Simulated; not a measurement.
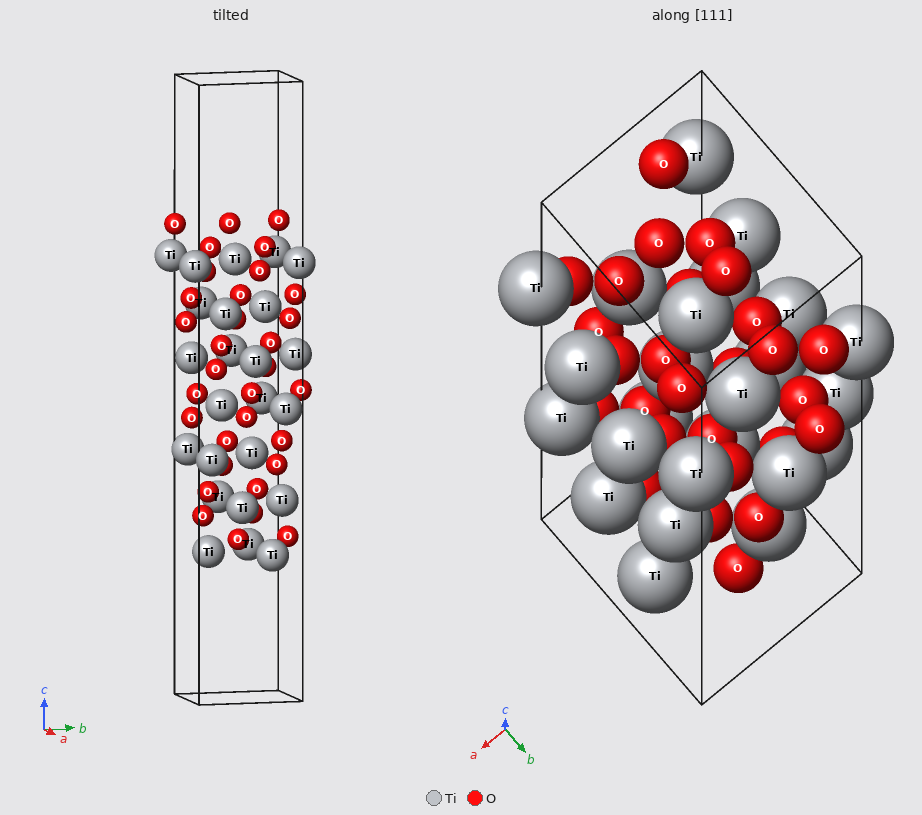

Spheres-only representation of a periodic structure, projected slightly off an axis and along [111]. The lines enclose the simulation cell; boundary atoms appear with their images. Cell: a = 4.591 Å, b = 5.451 Å, c = 31.573 Å, α = 90.00°, β = 90.00°, γ = 90.00°.

Describe the crystal.

- Formula: TiO2.
- Cell content 14 Ti, 28 O; Z = 14.

The initial geometry was a structure based on an entry of the Crystallography Open Database, from which, or from its relaxed cell, a slab was cut. Earlier steps of the study, as a rule a relaxation of our own, may have changed the cell and positions, so they can lie some per cent off the listed ones. A calculation with the program used it as input.

At this level of theory the run's own cell isn't at rest (forces up to 3.2 eV/Å), so its distances can differ from those at equilibrium, the more so the softer the solid.

Timing: the PBEsol single point behind this (42 atoms in its input) took 73 s of wall time on 4 threads of Intel Xeon 6975P-C (Granite Rapids), with a peak memory of 3.8 GiB. The host was shared, so the time is rough. The program was a development build.
